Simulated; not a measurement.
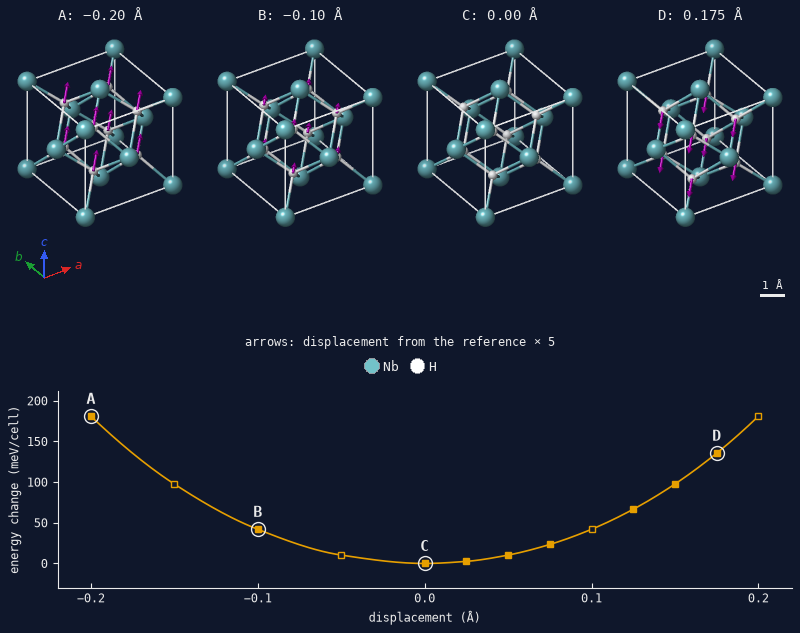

Energy scan for crystalline NbH$_{2}$ (Fm-3m), in which the whole H sublattice is shifted rigidly, towards the nearest copy of atom 1 (Nb) at 1.976 Å, all else fixed. The lettered frames are marked on the plot. Hollow markers are points alike by symmetry, not computed again. A ball-and-stick model of the conventional cell (4 times the calculation's cell), seen from a free direction. Purple arrows: displacements from the reference. Lengths and directions refer to the drawn axes.

All numbers below come from DFT PBEsol, scalar-relativistic, plane waves, PAW. (plane-wave cutoff 420 eV; k-point mesh 18 × 18 × 18; occupations gaussian; smearing width 0.15 eV; no spin polarisation). Energies (free energies at the smearing named) are counted from the cell as listed in its source, which wasn't relaxed.

Read off the main features of the energy profile.

Of the computed points the lowest is at the displacement 0.00 Å, 0.0 meV/cell. The curvature at zero is about 8.3 eV/Å² per cell. The well is symmetric. At the highest point the shortest interatomic distance is 1.78 Å, against 1.98 Å in the reference. The distortion takes the space group from Fm-3m to R3m.

The computed points:

| displacement (Å) | energy change (meV/cell) |
| --- | --- |
| −0.200 | 181.0 |
| −0.150 | 97.6 |
| −0.100 | 42.0 |
| −0.050 | 10.3 |
| 0.000 | 0.0 |
| 0.025 | 2.6 |
| 0.050 | 10.3 |
| 0.075 | 23.4 |
| 0.100 | 42.0 |
| 0.125 | 66.6 |
| 0.150 | 97.6 |
| 0.175 | 135.6 |
| 0.200 | 181.0 |

Points that are alike by symmetry were computed once.

Time and hardware: 9 of the runs behind this (PBEsol single point; inputs of 3 atoms) took 3.2 to 15 s of wall time each (median 11 s), on one thread of Arm Neoverse V2. Launch command: `dft run input.yaml --threads 1 --pin off --max-ram 2560MiB --backend cpu --events-out ev --progress --plain --runs-dir out`. The hosts were shared, and the program was a development build.
